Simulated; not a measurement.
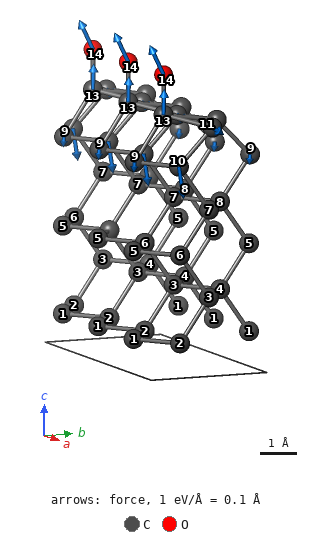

Starting geometry of a slab of composition C$_{13}$O (cut from the Fd-3m phase) with the computed forces as blue arrows. Style: ball-and-stick. Shown: the 3 × 1 repeat of the cell, outlined in the plane, without the vacuum, slightly off an axis.

Case: CO put at a hollow C-C-C site. The slab is the (1 1 0) face of C with CO on it. 6 atoms are held fixed.

Theory: DFT PBEsol, scalar-relativistic, plane waves, PAW.

The input:
```yaml
crystal:
  lattice:
    - [2.5129226041, 0.0, 0.0]
    - [0.0, 3.5538092279, 0.0]
    - [0.0, 0.0, 26.4323065103]
  atoms:
    - { symbol: C, position: [0.5, 0.0, 0.3215761741] }
    - { symbol: C, position: [0.0, 0.25, 0.3215761741] }
    - { symbol: C, position: [0.0, 0.5, 0.3691112351] }
    - { symbol: C, position: [0.5, 0.75, 0.3691112351] }
    - { symbol: C, position: [0.5, 0.0, 0.4166462961] }
    - { symbol: C, position: [0.0, 0.25, 0.4166462961] }
    - { symbol: C, position: [0.0, 0.5012213665, 0.4639707316] }
    - { symbol: C, position: [0.5, 0.7487786335, 0.4639707316] }
    - { symbol: C, position: [0.5, 0.0097937655, 0.5127526596] }
    - { symbol: C, position: [0.0, 0.2402062345, 0.5127526596] }
    - { symbol: C, position: [0.0, 0.5296167306, 0.5526411805] }
    - { symbol: C, position: [0.5, 0.7203832694, 0.5526411805] }
    - { symbol: C, position: [0.5, 0.2598722435, 0.5617209784] }
    - { symbol: O, position: [0.5, 0.2598722435, 0.6052283431] }
basis:
  ecutwfc: 420
kpoints:
  mp_grid: { grid: [11, 8, 1] }
hamiltonian:
  xc: pbesol
scf:
  occupations: { method: gaussian, width: 0.05 }
output:
  forces: true
  eigenvalues: true
relax:
  adjacent_minimum: "off"
  f_tol: 0.03
  max_steps: 70
  constraints: [{ sites: [0, 1, 2, 3, 4, 5] }]
efield:
  axis: 3
  dipole_correction: true
  ramp_width: 0.04
```

Command:
```bash
dft run input.yaml --threads 1 --pin off --max-ram 2560MiB --backend cpu --events-out ev --progress --plain --runs-dir out
```

**What follows when this structure is relaxed?**

It isn't relaxed: the largest force vector, on O14, is 9.74 eV/Å. The final displacements follow the starting forces only in part (cosine between the two patterns 0.64). After 11 accepted moves (12 points after the start) the energy has fallen by 12.197 eV per cell of the calculation. The largest force component left free by the constraints goes from 9.4 to 0.021 eV/Å. 1 step only repeated the SCF at the same geometry. O14 moves most: 1.39 Å at 37° to the normal (+c side). By element the largest moves are O 1.39 Å, C 1.37 Å. The cell doesn't change. Among the contacts that change: C12–C13 1.654 → 2.790 Å, C10–C13 1.805 → 2.825 Å, C9–C13 1.570 → 2.420 Å, C11–C13 1.599 → 2.378 Å. New near contacts form: C12–C13 (another periodic image) (1.93 → 1.52 Å). Near contacts open: C12–C13 (1.65 → 2.79 Å). Among the angles between lasting bonds that change: C12–C11–C12 123.3° → 109.5°, C7–C10–C11 100.0° → 110.4°, C8–C9–C12 100.0° → 109.3°. The run took 19 min on 1 thread of Intel(R) Xeon(R) Processor @ 2.50GHz (Skylake/Cascade Lake) (shared host), peak memory 0.56 GiB.

Limits of the set-up: the periodic images lie only 2.5 Å apart, so the values are limited by the cell's size.
